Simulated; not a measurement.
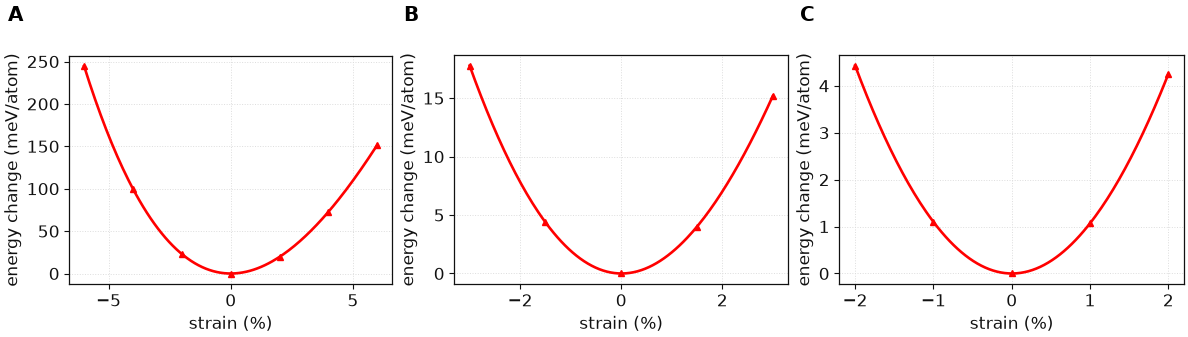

Each panel shows the energy change against strain for one of these solids: Cu, P6_3/mmc (No. 194), 11.3 Å³/atom, strain kind isotropic; Ti₂O, P-3m1 (No. 164), 11.9 Å³/atom, strain kind uniaxial c; TiSi, Cmmm (No. 65), 14.1 Å³/atom, strain kind biaxial ab.

Computed with an electronic-structure code: energy, stress and cell of a relaxed crystal along a series of strains, atoms and what the cell freedom names relaxed within the symmetry; stress is positive in compression; plane waves with PAW datasets, Γ-centred k mesh; energies extrapolated to zero smearing. Level: PBEsol, no spin polarisation.

**Match the panels to the solids.**

A is Cu (energy change from 0 meV/atom to 245 meV/atom); B is TiSi (energy change from 0.00 meV/atom to 17.78 meV/atom); C is Ti₂O (energy change from 0.00 meV/atom to 4.43 meV/atom).

For Cu, limits of the calculation: given cell holds a small stress on this mesh.

For Ti₂O, limits of the calculation: no spin polarisation, a magnetic state may lie lower.

For TiSi, limits of the calculation: given cell holds a small stress on this mesh.

Wall time of the runs: PBEsol single point (9 runs, 2 to 4 atoms), 3.5 to 28 s each; PBEsol cell relaxation (8 runs, 3 to 4 atoms), 28 s to 5.9 min each. They ran on 1 to 2 threads of various AMD EPYC, Arm Neoverse and Intel Xeon processors. This isn't a like-for-like benchmark. The hosts were shared, so the times are rough. The program was a development build.
